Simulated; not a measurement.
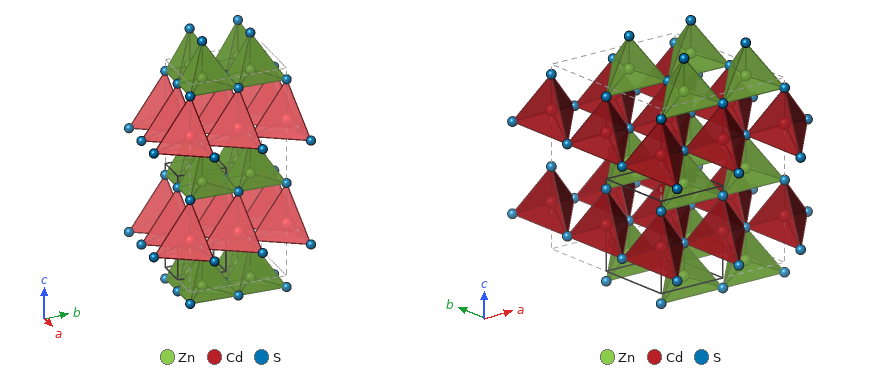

Polyhedra are drawn about Cd and Zn (bonds: Cd–S below 2.9 Å and S–Zn below 2.7 Å); other atoms are plain spheres. Two views of the same piece.

The compound is ZnCdS2 (space group P3m1, No. 156), taken as the geometry relaxed with DFT PBE, scalar-relativistic, plane waves, PAW.

What figure surrounds each Cd or Zn atom, and what does it share with the other drawn polyhedra?

Answer. Cd: CdS4 tetrahedron, sharing corners with twelve neighbours; Zn: ZnS4 tetrahedron, sharing corners with twelve neighbours.

What is the connectivity of the polyhedra: isolated, groups, chains, layers or framework?

Answer. They form a three-dimensional framework of corner-sharing tetrahedra.

Time and hardware: the PBE cell relaxation behind this (8 atoms in its input) took 5.3 min of wall time on one thread of Arm Neoverse V1, with a peak memory of 0.61 GiB. The host was shared, and the program was a development build.
